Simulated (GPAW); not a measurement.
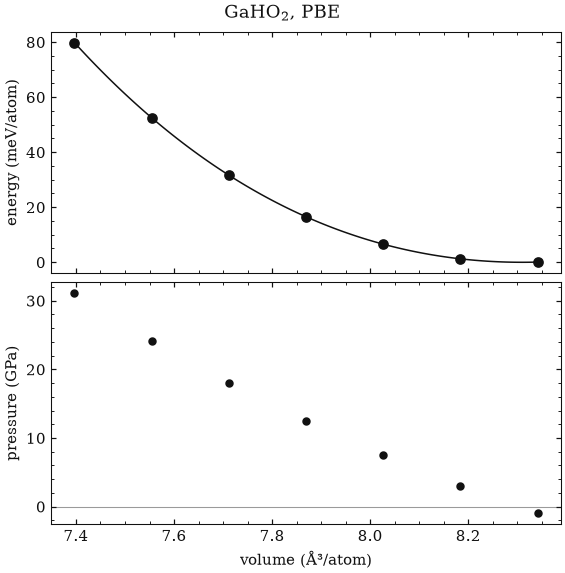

The plot gives the computed energy and pressure against volume for GaHO₂, space group Pmn2_1 (No. 31).

Cell as given: a = 2.965 Å, b = 4.334 Å, c = 4.900 Å, α = 90.00°, β = 90.00°, γ = 90.00°; 8 atoms.

Method: PAW DFT in plane waves, on a grid or in atomic orbitals, no spin polarisation; energies at scaled volumes of the given cell, shape and fractions fixed, counted from the fit's minimum, third-order Birch-Murnaghan fit (GPAW 26.7.0). Level: PBE.

| setting | value |
| --- | --- |
| k mesh | 9×6×6 |
| occupations | Fermi–Dirac |
| smearing width | 0.05 eV |
| potentials | GPAW PAW data sets (gpaw data 1.2.1) |
| wave cutoff | 800 eV |
| program settings | basis pw |

Give the values behind the plot as a table.

```tsv
volume (Å³/atom)	energy (meV/atom)	pressure (GPa)
7.3970	79.77	31.07
7.5544	52.49	24.18
7.7118	31.64	18.01
7.8692	16.52	12.47
8.0266	6.58	7.51
8.1840	1.25	3.05
8.3414	0.07	-0.94
```

Note: the fit and the printed pressures may not fully agree, or the minimum may lie near the end of the range; the atomic fractions, and in a volume scan the shape, are frozen while scaling, which makes layered, chain and framework solids too stiff.

Run time: the PBE equation of state behind this (8 atoms in its input) took 10 min on one thread of Intel Xeon 6975P-C (Granite Rapids). The host was shared with other jobs, which can slow a run.
